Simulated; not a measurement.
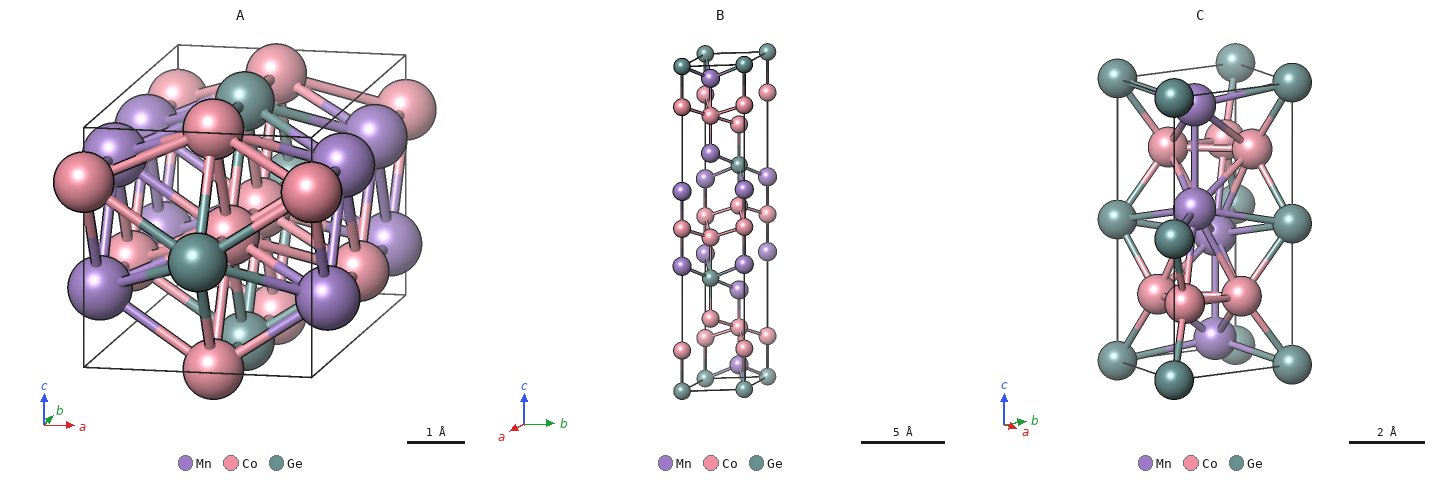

Three structures of Mn2Co3Ge, each relaxed to rest (conventional cells in solid outline, small ones repeated, each panel with its own scale). Method: DFT PBE, scalar-relativistic, plane waves, PAW, with collinear spins.

Question: Name the structure in each panel.

Answer: A: 12 atoms a cell on a base-centred orthorhombic lattice, Amm2; B: 18 atoms a cell on a rhombohedral (trigonal R) lattice, R-3m; C: 12 atoms a cell on a primitive hexagonal lattice, P6_3/mmc.

Question: Which of these is lowest in energy, and how far above it do the others lie?

Answer: C, then A (+29 meV/atom) and B (+395 meV/atom), energies at zero smearing.

Question: Collect the results in a table.

Answer:
| panel | structure | E − E(lowest) (meV/atom) | volume (Å³/atom) | gap (eV) |
| --- | --- | --- | --- | --- |
| C | P6_3/mmc | 0 | 12.6 | metal |
| A | Amm2 | 29 | 11.3 | metal |
| B | R-3m | 395 | 14.2 | metal |

Some of these may be structure types tried for this composition rather than known phases, and the most stable form need not be among them. Gaps are taken on the k-mesh, the band path or extra points of each run.

Cost: 3 timed runs behind this (inputs of 6 to 12 atoms) took 92 s to 8.2 min of wall time each, on 4 threads of Intel Xeon 6975P-C (Granite Rapids) or Intel Xeon at 2.7 GHz. Launch command: `dft run input.yaml --threads 4 --pin off --max-ram 8192MiB --backend cpu --events-out ev --progress --plain --runs-dir out`. The hosts were shared with other jobs. The program was a development build.
